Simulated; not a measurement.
Start from this file.

```yaml
crystal:
  lattice:
    - [3.50631, 0.00000, 0.00000]
    - [0.00000, 3.50631, 0.00000]
    - [0.00000, 0.00000, 3.50631]
  atoms:
    - { symbol: Si, position: [0.00000, 0.00000, 0.00000] }
    - { symbol: Ni, position: [0.00000, 0.50000, 0.50000] }
    - { symbol: Ni, position: [0.50000, 0.00000, 0.50000] }
    - { symbol: Ni, position: [0.50000, 0.50000, 0.00000] }
```

What does this file describe?

The solid is SiNi3. Symmetry: Pm-3m (No. 221), primitive cubic lattice. The structure is of the kind named Cu₃Au (L1₂) type. One cell contains 1 Si, 3 Ni, 4 atoms in all. Each Si atom is coordinated by twelve Ni in a cuboctahedral arrangement at 2.48 Å. Around each Ni lie eight Ni and four Si in a cuboctahedral arrangement (2.48 Å to Ni, 2.48 Å to Si). The bonds build a three-dimensional framework.

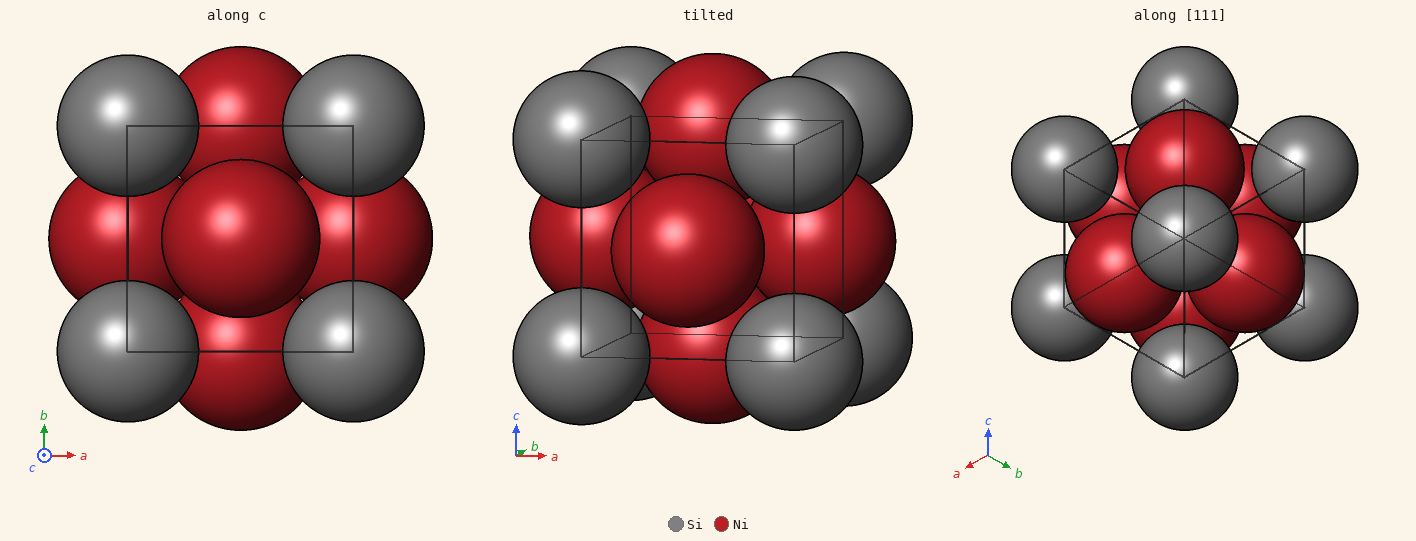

We look at a space-filling model of the crystal along the c axis, slightly off an axis and along [111]. The conventional unit cell is outlined; an atom on or near a face, edge or corner is repeated at each equivalent position.

It goes back to a structure as deposited in the Crystallography Open Database. Earlier steps of the study may have refined or changed the cell and positions. It was the input of a calculation with the program.

Time and hardware: a run of the PBE single point behind this (8 atoms in its input) took 9.7 s of wall time on one thread of Arm Neoverse V1, with a peak memory of 0.41 GiB. The command was `dft run input.yaml --threads 1 --pin off --max-ram 2560MiB --backend cpu --events-out ev --progress --plain --runs-dir out`. The host was shared, and the program was a development build.
